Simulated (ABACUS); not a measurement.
## Ge: geometry relaxation (part 3 of 3)

Continued. System: Ge (I4₁/amd, 2 atoms in the cell). Method: Kohn-Sham DFT of a periodic cell, AM05, PseudoDojo NC SR 0.4.1 PBEsol standard, no spin polarisation (ABACUS 3.10.1); cutoff 1074.85 eV, 9×9×9 k-mesh, fermi-dirac of 0.05 eV. The structure derives from a Materials Project entry.

Geometry of the input (Å; fractional positions):
```
-2.5745  2.5745  1.3974
2.5745  -2.5745  1.3974
2.5745  2.5745  -1.3974
Ge 0.5000  0.5000  0.0000
Ge 0.2500  0.7500  0.5000
```

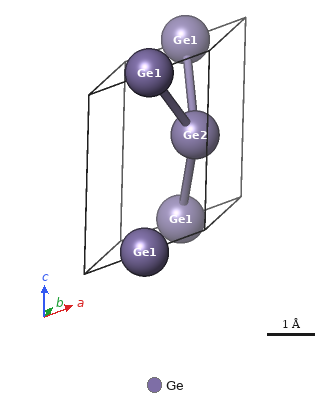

*The geometry at step 2 of the log (ball-and-stick view of the reduced cell, seen slightly off an axis; atoms are numbered from 1 in the order of the input).*

**Output, continued**
```
----------------------------------------------------------
 E_KohnSham     -356.3877965978      -4848.9047313950
 E_KS(sigma->0) -356.3875523614      -4848.9014083890
 E_Harris       -356.3881677608      -4848.9097813264
 E_band         -13.5614627129       -184.5131661106
 E_one_elec     -134.2633303920      -1826.7463257874
 E_Hartree      89.2426460394        1214.2084907333
 E_xc           -85.9843472393       -1169.8770612655
 E_Ewald        -225.3822765332      -3066.4831890634
 E_entropy(-TS) -0.0004884727        -0.0066460121
 E_descf        0.0000000000         0.0000000000
 E_exx          0.0000000000         0.0000000000
 E_Fermi        0.9242420731         12.5749585252
----------------------------------------------------------

 charge density convergence is achieved
 final etot is -4848.90473139498 eV
 EFERMI = 12.57495852525 eV

 STATE ENERGY(eV) AND OCCUPATIONS    NSPIN == 1
[... levels at 19 further k points ...]

------------------------------------------------------------------------------------------
 TOTAL-FORCE (eV/Angstrom)
------------------------------------------------------------------------------------------
                       Ge1         0.0000000000         0.0000000000         0.0000000000
                       Ge2         0.0000000000         0.0000000000         0.0000000000
------------------------------------------------------------------------------------------

----------------------------------------------------------------
 TOTAL-STRESS (KBAR)
----------------------------------------------------------------
        -0.4432556270         0.0000000000         0.0000000000
         0.0000000000        -0.4432556270        -0.0000000000
         0.0000000000         0.0000000000         0.5599265865
----------------------------------------------------------------
 TOTAL-PRESSURE: -0.108862 KBAR

 Largest gradient in force is 0.000000 eV/A.
 Threshold is 0.010000 eV/A.

 Largest gradient in stress is 0.559927 kbar.
 Threshold is 0.200000 kbar.

 Relaxation is not converged yet!
CARTESIAN COORDINATES ( UNIT =       7.369630667700 Bohr ).
    atom                   x                   y                   z     mag                  vx                  vy                  vz
tauc_Ge1            0.0000000000        0.0000000000        0.3569596065  0.0000        0.0000000000        0.0000000000        0.0000000000
tauc_Ge2            0.6557406791        0.0000000000        0.1784798032  0.0000        0.0000000000        0.0000000000        0.0000000000

                          Volume (Bohr^3) = 245.742622
                             Volume (A^3) = 36.415256

 Lattice vectors: (Cartesian coordinate: in unit of a_0)
            -0.655741           +0.655741           +0.356960
            +0.655741           -0.655741           +0.356960
            +0.655741           +0.655741           -0.356960
 Reciprocal vectors: (Cartesian coordinate: in unit of 2 pi/a_0)
            +0.000000           +0.762497           +1.400719
            +0.762497           +0.000000           +1.400719
            +0.762497           +0.762497           +0.000000

 -------------------------------------------
 STEP OF RELAXATION : 4
 -------------------------------------------

[... set-up of the moved cell ...]

 PW ALGORITHM --------------- ION=   4  ELEC=   1--------------------------------
 Notice: Threshold on eigenvalues was too large.
 hsover_error=0.280000 > DRHO=0.000001
 Origin diag ethr = 0.010000
 New diag ethr = 0.000000

 Density error is 0.000000362229
                          Error Threshold = 0.000000002739
----------------------------------------------------------
     Energy           Rydberg                 eV
----------------------------------------------------------
 E_KohnSham     -356.3877969954      -4848.9047368043
 E_Harris       -356.3884526676      -4848.9136576820
 E_Fermi        0.9240688284         12.5726014100
----------------------------------------------------------

 PW ALGORITHM --------------- ION=   4  ELEC=   2--------------------------------

 Density error is 0.000000026887
                          Error Threshold = 0.000000001294
----------------------------------------------------------
     Energy           Rydberg                 eV
----------------------------------------------------------
 E_KohnSham     -356.3877970138      -4848.9047370552
 E_Harris       -356.3873228304      -4848.8982854587
 E_Fermi        0.9240764002         12.5727044295
----------------------------------------------------------

 PW ALGORITHM --------------- ION=   4  ELEC=   3--------------------------------

 Density error is 0.000000000728
                          Error Threshold = 0.000000000096
----------------------------------------------------------
     Energy           Rydberg                 eV
----------------------------------------------------------
 E_KohnSham     -356.3877970161      -4848.9047370868
 E_KS(sigma->0) -356.3875518347      -4848.9014012229
 E_Harris       -356.3876754849      -4848.9030835699
 E_band         -13.5653406725       -184.5659284570
 E_one_elec     -134.2765620724      -1826.9263520353
 E_Hartree      89.2475821967        1214.2756505981
 E_xc           -85.9842619049       -1169.8759002306
 E_Ewald        -225.3740648728      -3066.3714636912
 E_entropy(-TS) -0.0004903628        -0.0066717278
 E_descf        0.0000000000         0.0000000000
 E_exx          0.0000000000         0.0000000000
 E_Fermi        0.9240836338         12.5728028478
----------------------------------------------------------

 charge density convergence is achieved
 final etot is -4848.90473708681 eV
 EFERMI = 12.57280284784 eV

 STATE ENERGY(eV) AND OCCUPATIONS    NSPIN == 1
[... levels at 19 further k points ...]

------------------------------------------------------------------------------------------
 TOTAL-FORCE (eV/Angstrom)
------------------------------------------------------------------------------------------
                       Ge1         0.0000000000         0.0000000000         0.0000000000
                       Ge2         0.0000000000         0.0000000000         0.0000000000
------------------------------------------------------------------------------------------

----------------------------------------------------------------
 TOTAL-STRESS (KBAR)
----------------------------------------------------------------
        -0.2084439679        -0.0000000000         0.0000000000
        -0.0000000000        -0.2084439679        -0.0000000000
        -0.0000000000        -0.0000000000         0.2692443774
----------------------------------------------------------------
 TOTAL-PRESSURE: -0.049215 KBAR

 Largest gradient in force is 0.000000 eV/A.
 Threshold is 0.010000 eV/A.

 Largest gradient in stress is 0.269244 kbar.
 Threshold is 0.200000 kbar.

 Relaxation is not converged yet!
CARTESIAN COORDINATES ( UNIT =       7.369630667700 Bohr ).
    atom                   x                   y                   z     mag                  vx                  vy                  vz
tauc_Ge1            0.0000000000        0.0000000000        0.3570802938  0.0000        0.0000000000        0.0000000000        0.0000000000
tauc_Ge2            0.6556626152       -0.0000000000        0.1785401469  0.0000        0.0000000000        0.0000000000        0.0000000000

                          Volume (Bohr^3) = 245.767181
                             Volume (A^3) = 36.418895

 Lattice vectors: (Cartesian coordinate: in unit of a_0)
            -0.655663           +0.655663           +0.357080
            +0.655663           -0.655663           +0.357080
            +0.655663           +0.655663           -0.357080
 Reciprocal vectors: (Cartesian coordinate: in unit of 2 pi/a_0)
            +0.000000           +0.762587           +1.400245
            +0.762587           +0.000000           +1.400245
            +0.762587           +0.762587           +0.000000

 -------------------------------------------
 STEP OF RELAXATION : 5
 -------------------------------------------

[... set-up of the moved cell ...]

 PW ALGORITHM --------------- ION=   5  ELEC=   1--------------------------------
 Notice: Threshold on eigenvalues was too large.
 hsover_error=0.280000 > DRHO=0.000000
 Origin diag ethr = 0.010000
 New diag ethr = 0.000000

 Density error is 0.000000000252
                          Error Threshold = 0.000000001468
----------------------------------------------------------
     Energy           Rydberg                 eV
----------------------------------------------------------
 E_KohnSham     -356.3877971595      -4848.9047390373
 E_KS(sigma->0) -356.3875510851      -4848.9013910228
 E_Harris       -356.3880245349      -4848.9078326383
 E_band         -13.5681195279       -184.6037367243
 E_one_elec     -134.2884458552      -1827.0880391957
 E_Hartree      89.2518368240        1214.3335377720
 E_xc           -85.9841323187       -1169.8741371200
 E_Ewald        -225.3665636606      -3066.2694044645
 E_entropy(-TS) -0.0004921489        -0.0066960290
 E_descf        0.0000000000         0.0000000000
 E_exx          0.0000000000         0.0000000000
 E_Fermi        0.9239435115         12.5708963862
----------------------------------------------------------

 charge density convergence is achieved
 final etot is -4848.90473903730 eV
 EFERMI = 12.57089638623 eV

 STATE ENERGY(eV) AND OCCUPATIONS    NSPIN == 1
 1/19 kpoint (Cartesian) = 0.00000 0.00000 0.00000 (2979 pws)
       1     -12.220906       0.002743
       2     -12.171712       0.002743
       3     -12.146044       0.002743
       4     -12.138580       0.002743
       5     -12.031343       0.002743
       6     -12.031343       0.002743
       7     -12.024548       0.002743
       8     -12.024548       0.002743
       9     -11.959811       0.002743
      10     -11.886831       0.002743
      11      -0.922154       0.002743
      12       8.583162       0.002743
      13      10.174909       0.002743
      14      10.174909       0.002743
      15      15.714555       0.000000
      16      20.305592       0.000000
      17      20.305592       0.000000
      18      20.785230       0.000000

 2/19 kpoint (Cartesian) = 0.08473 0.00000 -0.15558 (2982 pws)
       1     -12.215836       0.021948
       2     -12.155271       0.021948
       3     -12.139376       0.021948
       4     -12.118878       0.021948
       5     -12.043922       0.021948
       6     -12.040927       0.021948
       7     -12.026260       0.021948
       8     -12.025672       0.021948
       9     -11.962800       0.021948
      10     -11.892419       0.021948
      11      -0.617060       0.021948
      12       8.156237       0.021948
      13      10.166663       0.021948
      14      11.166788       0.021948
      15      16.290927       0.000000
      16      18.300575       0.000000
      17      18.806901       0.000000
      18      19.659847       0.000000

 3/19 kpoint (Cartesian) = 0.16946 0.00000 -0.31117 (2972 pws)
       1     -12.201364       0.021948
       2     -12.122902       0.021948
       3     -12.120789       0.021948
       4     -12.087461       0.021948
       5     -12.067350       0.021948
       6     -12.040674       0.021948
       7     -12.037715       0.021948
       8     -12.029680       0.021948
       9     -11.971209       0.021948
      10     -11.905910       0.021948
      11       0.296786       0.021948
      12       7.832118       0.021948
      13      10.263041       0.021948
      14      13.015742       0.000003
      15      14.581410       0.000000
      16      15.806656       0.000000
      17      17.667339       0.000000
      18      18.204299       0.000000

 4/19 kpoint (Cartesian) = 0.25420 0.00000 -0.46675 (2977 pws)
       1     -12.185721       0.021948
       2     -12.113347       0.021948
       3     -12.104801       0.021948
       4     -12.097188       0.021948
       5     -12.079612       0.021948
       6     -12.053333       0.021948
       7     -12.016200       0.021948
       8     -11.987906       0.021948
       9     -11.983282       0.021948
      10     -11.922193       0.021948
      11       1.803359       0.021948
      12       7.847002       0.021948
      13      10.604059       0.021948
      14      10.900332       0.021948
      15      13.017965       0.000003
      16      15.608693       0.000000
      17      16.562331       0.000000
      18      17.295428       0.000000

 5/19 kpoint (Cartesian) = 0.33893 0.00000 -0.62233 (2946 pws)
       1     -12.175223       0.021948
       2     -12.125247       0.021948
       3     -12.122292       0.021948
       4     -12.093918       0.021948
       5     -12.068670       0.021948
       6     -12.064111       0.021948
       7     -11.994281       0.021948
       8     -11.978595       0.021948
       9     -11.961118       0.021948
      10     -11.932928       0.021948
      11       3.773124       0.021948
      12       6.749245       0.021948
      13       9.677903       0.021948
      14      11.033813       0.021948
      15      11.057686       0.021948
      16      15.158971       0.000000
      17      16.213821       0.000000
      18      17.970991       0.000000

 6/19 kpoint (Cartesian) = -0.08473 -0.08473 0.31117 (2970 pws)
       1     -12.206401       0.021948
       2     -12.127313       0.021948
       3     -12.117781       0.021948
       4     -12.079261       0.021948
       5     -12.062854       0.021948
       6     -12.055145       0.021948
       7     -12.040632       0.021948
       8     -12.028675       0.021948
       9     -11.967593       0.021948
      10     -11.900265       0.021948
      11       0.158586       0.021948
      12       8.263259       0.021948
      13      11.110208       0.021948
      14      11.836851       0.021948
      15      15.188950       0.000000
      16      15.393213       0.000000
      17      17.254073       0.000000
      18      18.781409       0.000000

[... levels at 13 further k points ...]

------------------------------------------------------------------------------------------
 TOTAL-FORCE (eV/Angstrom)
------------------------------------------------------------------------------------------
                       Ge1         0.0000000000         0.0000000000         0.0000000000
                       Ge2         0.0000000000         0.0000000000         0.0000000000
------------------------------------------------------------------------------------------

----------------------------------------------------------------
 TOTAL-STRESS (KBAR)
----------------------------------------------------------------
        -0.1373216811         0.0000000000        -0.0000000000
         0.0000000000        -0.1373216811         0.0000000000
        -0.0000000000        -0.0000000000        -0.0993149987
----------------------------------------------------------------
 TOTAL-PRESSURE: -0.124653 KBAR

 Largest gradient in force is 0.000000 eV/A.
 Threshold is 0.010000 eV/A.

 Largest gradient in stress is 0.137322 kbar.
 Threshold is 0.200000 kbar.

 Relaxation is converged!

 --------------------------------------------
 !FINAL_ETOT_IS -4848.9047390372988957 eV
 --------------------------------------------
```

**Trajectory as extended XYZ (Å, eV, eV/Å), 5 frames, from step=0 to step=4**
```
2
Lattice="-2.5745 2.5745 1.3974 2.5745 -2.5745 1.3974 2.5745 2.5745 -1.3974" Properties=species:S:1:pos:R:3:forces:R:3 step=0 energy=-4848.90191 pressure_GPa=-1.35
Ge    0.0000    0.0000    1.3974    0.0000   0.0000   0.0000
Ge    2.5745    0.0000    0.6987    0.0000   0.0000   0.0000
2
Lattice="-2.5517 2.5517 1.3895 2.5517 -2.5517 1.3895 2.5517 2.5517 -1.3895" Properties=species:S:1:pos:R:3:forces:R:3 step=1 energy=-4848.90438 pressure_GPa=0.53
Ge    0.0000    0.0000    1.3895    0.0000   0.0000   0.0000
Ge    2.5517    0.0000    0.6948    0.0000   0.0000   0.0000
2
Lattice="-2.5576 2.5576 1.3916 2.5576 -2.5576 1.3916 2.5576 2.5576 -1.3916" Properties=species:S:1:pos:R:3:forces:R:3 step=2 energy=-4848.90473 pressure_GPa=-0.01
Ge    0.0000    0.0000    1.3916    0.0000   0.0000   0.0000
Ge    2.5576    0.0000    0.6958    0.0000   0.0000   0.0000
2
Lattice="-2.5573 2.5573 1.3921 2.5573 -2.5573 1.3921 2.5573 2.5573 -1.3921" Properties=species:S:1:pos:R:3:forces:R:3 step=3 energy=-4848.90474 pressure_GPa=-0.00
Ge    0.0000    0.0000    1.3921    0.0000   0.0000   0.0000
Ge    2.5573    0.0000    0.6960    0.0000   0.0000   0.0000
2
Lattice="-2.5570 2.5570 1.3926 2.5570 -2.5570 1.3926 2.5570 2.5570 -1.3926" Properties=species:S:1:pos:R:3:forces:R:3 step=4 energy=-4848.90474 pressure_GPa=-0.01
Ge    0.0000    0.0000    1.3926    0.0000   0.0000   0.0000
Ge    2.5570    0.0000    0.6963    0.0000   0.0000   0.0000
```

**Key numbers**

| quantity | value |
| --- | --- |
| outcome | converged |
| space group (tolerance 0.01 Å) | I4₁/amd (141) |
| electrons treated | 28 |
| free energy | −4848.9047 eV |
| Fermi energy | 12.571 eV |
| gap on the k-point mesh | none (metallic) |
| pressure | −0.01 GPa |
| final volume | 36.42 Å³ |
| largest force (length of the vector) at the end | under 0.001 eV/Å |
| final cell | a = 3.875 Å, b = 3.875 Å, c = 3.875 Å, α = 97.42°, β = 97.42°, γ = 137.88° |
| hardware | 4 threads of AMD EPYC (Zen 3), 16 GiB of memory available, shared host |
